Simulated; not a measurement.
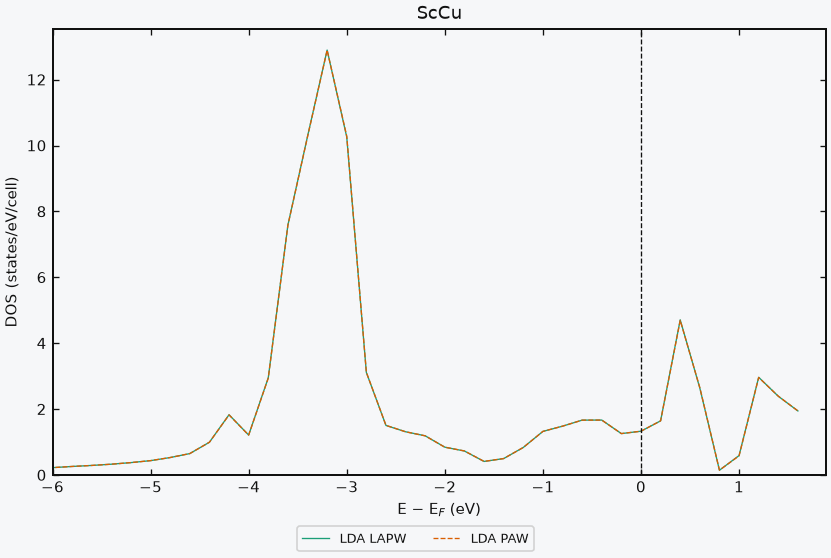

Total densities of states of ScCu, space group Pm-3m, 2 atoms in the cell, by two methods on the same cell. Each is counted from its own Fermi level.

Question: How do the methods compare?

Answer: LDA LAPW gives a metal with about 1.4 states per eV and cell at the Fermi level and LDA PAW gives a metal with about 1.4 states per eV and cell at the Fermi level.

Settings. LDA LAPW: DFT, LDA, all-electron LAPW, scalar-relativistic, no spin polarisation, 11×11×11 k mesh. LDA PAW: DFT, LDA, PAW with the program's default frozen-core files, scalar-relativistic, no spin polarisation, 11×11×11 k mesh, 420 eV cutoff.

Timing: of two timed runs behind this, the shorter took 10 s of wall time and the longer 13 s, on one thread of Intel Xeon Platinum 8488C (Sapphire Rapids). Shared hosts; development build.
